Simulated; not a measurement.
# Al$_{9}$O (slab): what the fields show

The calculation's input:

```
crystal:
  lattice:
    - [2.8535431553, 0.0, 0.0]
    - [-1.4267715776, 2.4712408633, 0.0]
    - [0.0, 0.0, 35.7605581613]
  atoms:
    - { symbol: Al, position: [0.3333333333, 0.6666666667, 0.1118550774] }
    - { symbol: Al, position: [0.0, 0.0, 0.1774403133] }
    - { symbol: Al, position: [0.6666666667, 0.3333333333, 0.2430255492] }
    - { symbol: Al, position: [0.0, 0.0, 0.3086107852] }
    - { symbol: Al, position: [0.3333333333, 0.6666666667, 0.3736276285] }
    - { symbol: Al, position: [0.0, 0.0, 0.4386134276] }
    - { symbol: Al, position: [0.6666666667, 0.3333333333, 0.5047341701] }
    - { symbol: Al, position: [0.0, 0.0, 0.5701287275] }
    - { symbol: Al, position: [0.3333333333, 0.6666666667, 0.6364709985] }
    - { symbol: O, position: [0.4444444444, 0.5555555556, 0.7184048427], spin: 2.0 }
basis:
  ecutwfc: 420
kpoints:
  mp_grid: { grid: [9, 9, 1] }
hamiltonian:
  xc: pbe
  pseudopotentials: { kind: paw, paw: { folder: soft_1 } }
scf:
  occupations: { method: gaussian, width: 0.1 }
output:
  forces: true
  eigenvalues: true
  populations: true
  write_density: true
  write_potential: true
  elf: true
  volumetric_format: npy
magnetization:
  spin_polarized: true
efield:
  axis: 3
  dipole_correction: true
  ramp_width: 0.04
```

Run with:

```sh
dft run input.yaml --threads 1 --pin off --max-ram 3072MiB --backend cpu --events-out ev --progress --plain --runs-dir out
```

A point of a scan over the structure, not its minimum; not relaxed (largest force 1.0 eV/Å); PAW files of the earlier set (soft_1); spin-polarised.

All numbers below come from DFT PBE, scalar-relativistic, plane waves, PAW.

Core electrons are frozen (PAW), and the valence fields are smoothed inside the atomic spheres.

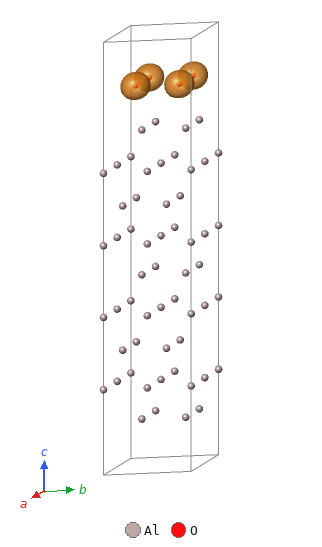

Figure 1. Isosurface of the magnetisation density (up minus down) at +0.08 e/Å³ (orange), seen slightly off an axis.

Where is the spin, and how is it ordered?

Answer. The largest spin moments sit on O: +1.7 μB in one cell of 10 atoms: a single local moment. The cell of the calculation (10 atoms) carries 1.8 μB of net spin moment.

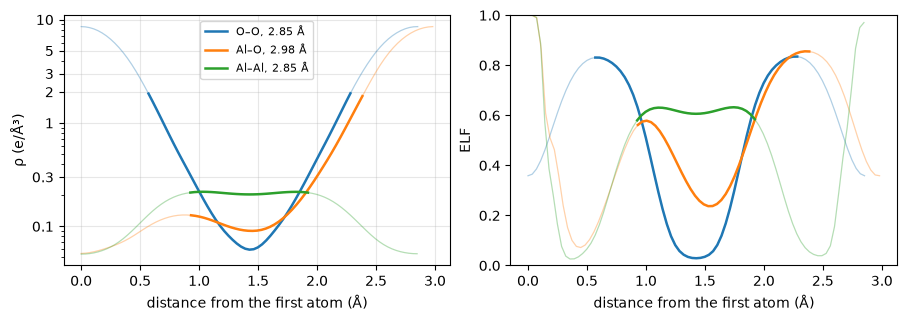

Figure 2. Valence electron density and ELF along straight lines between neighbouring atoms. Thin, pale parts lie inside the atomic spheres.

Compare the contacts.

Answer. O–O (2.85 Å): the density is about 0.06 e/Å³ at the midpoint; the ELF is about 0 at the midpoint: no localised pair shows between them.
Al–O (2.98 Å): ρ at the midpoint is about 0.09 e/Å³; the ELF is about 0.25 at the midpoint: no shared electron pair shows on this line.
Al–Al (2.85 Å): ρ at the midpoint is about 0.2 e/Å³; the ELF peaks at about 0.65 between the atoms.

Does the calculation give a band gap?

Answer. It is metallic or semimetallic at this level of theory: no gap opens.

Time and hardware: the PBE single point behind this (10 atoms in its input) took 2.9 min on one thread of Arm Neoverse N1, with a peak memory of 0.56 GiB. The host was shared, so the time is rough. The program was a development build.
